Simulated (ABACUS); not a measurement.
**Single-point calculation at one volume of an equation of state of SiC (part 2 of 2)**

The same run, continued: SiC (P6₃mc, 4 atoms in the cell); Kohn-Sham DFT of a periodic cell, r2SCAN, SG15 ONCV 1.2 PBE, no spin polarisation (ABACUS 3.10.1); cutoff 1292.54 eV, 6×6×3 k-mesh, fermi-dirac of 0.05 eV. The structure derives from an entry of the Crystallography Open Database. It belongs to a series of runs on one base structure; here: volume scaled by 1.02.

### Log, continued
```
 Density error is 0.00280236099447
                          Error Threshold = 0.0002484418559
----------------------------------------------------------
     Energy           Rydberg                 eV
----------------------------------------------------------
 E_KohnSham     -38.6068849190       -525.2736169290
 E_Harris       -38.5314359161       -524.2470805811
 E_Fermi        0.7790832330         10.5999711856
----------------------------------------------------------

 PW ALGORITHM --------------- ION=   1  ELEC=   4--------------------------------

 Density error is 2.85293006337e-05
                          Error Threshold = 1.75147562154e-05
----------------------------------------------------------
     Energy           Rydberg                 eV
----------------------------------------------------------
 E_KohnSham     -38.6072879671       -525.2791006795
 E_Harris       -38.6038811627       -525.2327487273
 E_Fermi        0.7870414681         10.7082485281
----------------------------------------------------------

 PW ALGORITHM --------------- ION=   1  ELEC=   5--------------------------------

 Density error is 3.54008599018e-06
                          Error Threshold = 1.78308128961e-07
----------------------------------------------------------
     Energy           Rydberg                 eV
----------------------------------------------------------
 E_KohnSham     -38.6072983550       -525.2792420136
 E_Harris       -38.6074112133       -525.2807775293
 E_Fermi        0.7870164825         10.7079085818
----------------------------------------------------------

 PW ALGORITHM --------------- ION=   1  ELEC=   6--------------------------------

 Density error is 2.40162594126e-08
                          Error Threshold = 2.21255374386e-08
----------------------------------------------------------
     Energy           Rydberg                 eV
----------------------------------------------------------
 E_KohnSham     -38.6072990282       -525.2792511727
 E_Harris       -38.6074046033       -525.2806875956
 E_Fermi        0.7872375026         10.7109157143
----------------------------------------------------------

 PW ALGORITHM --------------- ION=   1  ELEC=   7--------------------------------

 Density error is 2.23583531042e-09
                          Error Threshold = 1.50101621329e-10
----------------------------------------------------------
     Energy           Rydberg                 eV
----------------------------------------------------------
 E_KohnSham     -38.6072990549       -525.2792515367
 E_KS(sigma->0) -38.6072990549       -525.2792515367
 E_Harris       -38.6071900908       -525.2777690041
 E_band         3.4660166207         47.1575754036
 E_one_elec     10.2043757343        138.8376545190
 E_Hartree      4.8452869266         65.9235106462
 E_xc           -12.1427093468       -165.2100362740
 E_Ewald        -41.5142523690       -564.8303804278
 E_entropy(-TS) -0.0000000000        -0.0000000000
 E_descf        0.0000000000         0.0000000000
 E_exx          0.0000000000         0.0000000000
 E_Fermi        0.7872489336         10.7110712417
----------------------------------------------------------

 charge density convergence is achieved
 final etot is -525.27925154 eV
 EFERMI = 10.711071242 eV

 STATE ENERGY(eV) AND OCCUPATIONS    NSPIN == 1
 1/4 kpoint (Cartesian) = 0.0000 0.0000 0.0000 (4475 pws)
       1       -7.04625      0.0185185
       2       -3.56352      0.0185185
       3       0.512025      0.0185185
       4        7.80575      0.0185185
       5        7.80575      0.0185185
       6        9.15626      0.0185185
       7        9.15626      0.0185185
       8        9.45814      0.0185185
       9        14.2727    2.14539e-33
      10        15.5930    7.29987e-45
      11        16.3177    3.70343e-51
      12        16.3177    3.70343e-51

 2/4 kpoint (Cartesian) = -0.16667 0.096225 0.0000 (4458 pws)
       1       -6.55653       0.111111
       2       -3.15201       0.111111
       3       0.952311       0.111111
       4        5.58106       0.111111
       5        7.10903       0.111111
       6        7.47673       0.111111
       7        8.83697       0.111111
       8        9.06894       0.111111
       9        14.4895    1.68719e-34
      10        16.2246    1.43283e-49
      11        16.8226    9.15825e-55
      12        16.9242    1.20083e-55

 3/4 kpoint (Cartesian) = -0.33333 0.19245 0.0000 (4442 pws)
       1       -5.16470       0.111111
       2       -2.18142       0.111111
       3        1.61827       0.111111
       4        2.96450       0.111111
       5        4.54642       0.111111
       6        6.13832       0.111111
       7        7.64157       0.111111
       8        8.17627       0.111111
       9        12.9856    1.94670e-21
      10        14.7395    1.13652e-36
      11        16.7002    1.05954e-53
      12        17.4216    5.73505e-60

 4/4 kpoint (Cartesian) = 0.50000 0.86603 0.0000 (4466 pws)
       1       -3.70866      0.0555556
       2       -2.20842      0.0555556
       3        1.08081      0.0555556
       4        2.58748      0.0555556
       5        3.86045      0.0555556
       6        5.75660      0.0555556
       7        6.15692      0.0555556
       8        7.87699      0.0555556
       9        12.3764    1.90443e-16
      10        14.0681    3.85754e-31
      11        16.4727    5.00595e-52
      12        17.1056    1.59282e-57

------------------------------------------------------------------------------------------
 TOTAL-FORCE (eV/Angstrom)
------------------------------------------------------------------------------------------
                       Si1         0.0000000000         0.0000000000         0.7363375828
                       Si2         0.0000000000         0.0000000000         0.7363375828
                        C1         0.0000000000         0.0000000000        -0.7363375828
                        C2         0.0000000000         0.0000000000        -0.7363375828
------------------------------------------------------------------------------------------

----------------------------------------------------------------
 TOTAL-STRESS (KBAR)
----------------------------------------------------------------
       -16.4406712521        -0.0000000000         0.0000000000
         0.0000000000       -16.4406712521         0.0000000000
         0.0000000000        -0.0000000000       -48.5379833046
----------------------------------------------------------------
 TOTAL-PRESSURE: -27.139775 KBAR

 --------------------------------------------
 !FINAL_ETOT_IS -525.2792515367423221 eV
 --------------------------------------------
```

### Standard output
```
ABACUS Total thread number: 4,Local thread limit: 192
v3.10.1

               Atomic-orbital Based Ab-initio Computation at UStc

 dft_functional readin is: MGGA_X_R2SCAN+MGGA_C_R2SCAN
 dft_functional in pseudopot file is: PBE
 Please make sure this is what you need
 dft_functional readin is: MGGA_X_R2SCAN+MGGA_C_R2SCAN
 dft_functional in pseudopot file is: PBE
 Please make sure this is what you need
 UNIFORM GRID DIM        : 40 * 40 * 60
 UNIFORM GRID DIM(BIG)   : 40 * 40 * 60
func,idMGGA_X_R2SCAN 497
func,idMGGA_C_R2SCAN 498
 ---------------------------------------------------------
 Self-consistent calculations for electrons
 ---------------------------------------------------------
 SPIN    KPOINTS         PROCESSORS  THREADS
 1       14              4           4
 ---------------------------------------------------------
 Use plane wave basis
 ---------------------------------------------------------
 ELEMENT NATOM       XC
 Si      2
 C       2
 ---------------------------------------------------------
 Initial plane wave basis and FFT box
 ---------------------------------------------------------
 -------------------------------------------
 SELF-CONSISTENT :
 -------------------------------------------
 START CHARGE      : atomic
 ITER       ETOT/eV          EDIFF/eV         DRHO         DKIN
 DA1     -5.23039493e+02   0.00000000e+00   6.4712e-01   1.7214e-01
 DA2     -5.25144612e+02  -2.10511821e+00   3.9751e-02   8.4243e-02
 DA3     -5.25273617e+02  -1.29005341e-01   2.8024e-03   1.0570e-02
 DA4     -5.25279101e+02  -5.48375046e-03   2.8529e-05   1.9748e-03
 DA5     -5.25279242e+02  -1.41334183e-04   3.5401e-06   3.7224e-04
 DA6     -5.25279251e+02  -9.15906615e-06   2.4016e-08   2.0070e-05
 DA7     -5.25279252e+02  -3.64034613e-07   2.2358e-09   4.5568e-05
----------------------------------------------------------------
 TOTAL-STRESS (KBAR)
----------------------------------------------------------------
       -16.4406712521        -0.0000000000         0.0000000000
         0.0000000000       -16.4406712521         0.0000000000
         0.0000000000        -0.0000000000       -48.5379833046
----------------------------------------------------------------
 TOTAL-PRESSURE: -27.139775 KBAR
```

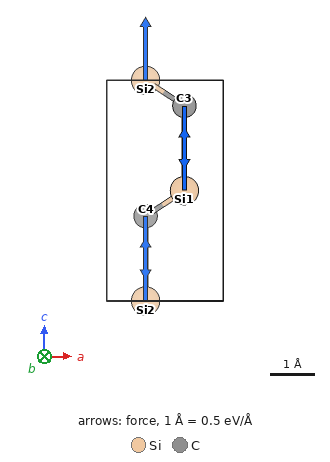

*Forces on the atoms as blue arrows (ball-and-stick view of the cell of the calculation, along the b axis; atoms are numbered from 1 in the order of the input).*

The largest act on Si1, Si2 (0.74 eV/Å); C3, C4 (0.74 eV/Å). The geometry is not a stationary point of this energy.

This output came from the following input.

### Input
```
INPUT_PARAMETERS
suffix              SiC
calculation         scf
basis_type          pw
pseudo_dir          ./
latname             hexagonal
symmetry            1
dft_functional      MGGA_X_R2SCAN+MGGA_C_R2SCAN
ecutwfc             95
pseudo_rcut         10
nspin               1
nbands              12
ks_solver           dav
smearing_method     fd
smearing_sigma      0.00367493
scf_thr             1e-08
scf_nmax            100
mixing_type         broyden
mixing_beta         0.7
cal_force           1
cal_stress          1
mixing_tau          1
kpar                4
```

### File STRU
```
ATOMIC_SPECIES
Si 28.0850 Si_ONCV_PBE-1.2.upf
C 12.0110 C_ONCV_PBE-1.2.upf

LATTICE_CONSTANT
5.8512940293

LATTICE_PARAMETERS
1.6410923277

ATOMIC_POSITIONS
Direct

Si
0.0
2
0.6666666667 0.3333333333 0.5000000000 1 1 1
0.3333333333 0.6666666667 0.0000000000 1 1 1

C
0.0
2
0.6666666667 0.3333333333 0.8850000000 1 1 1
0.3333333333 0.6666666667 0.3850000000 1 1 1
```

### File KPT
```
K_POINTS
0
Gamma
6 6 3 0 0 0
```

Launch command:
```bash
OMP_NUM_THREADS=1 mpirun -np 4 abacus > log
```

### Summary

| quantity | value |
| --- | --- |
| outcome | converged |
| space group (tolerance 0.01 Å) | P6₃mc (186) |
| electrons treated | 16 |
| free energy | −525.2793 eV |
| Fermi energy | 10.711 eV |
| gap on the k-point mesh | 2.74 eV |
| pressure | −2.71 GPa |
| largest force (length of the vector) | 0.736 eV/Å |
| hardware | 4 threads of Intel Xeon (Granite Rapids), 16 GiB of memory available, shared host |
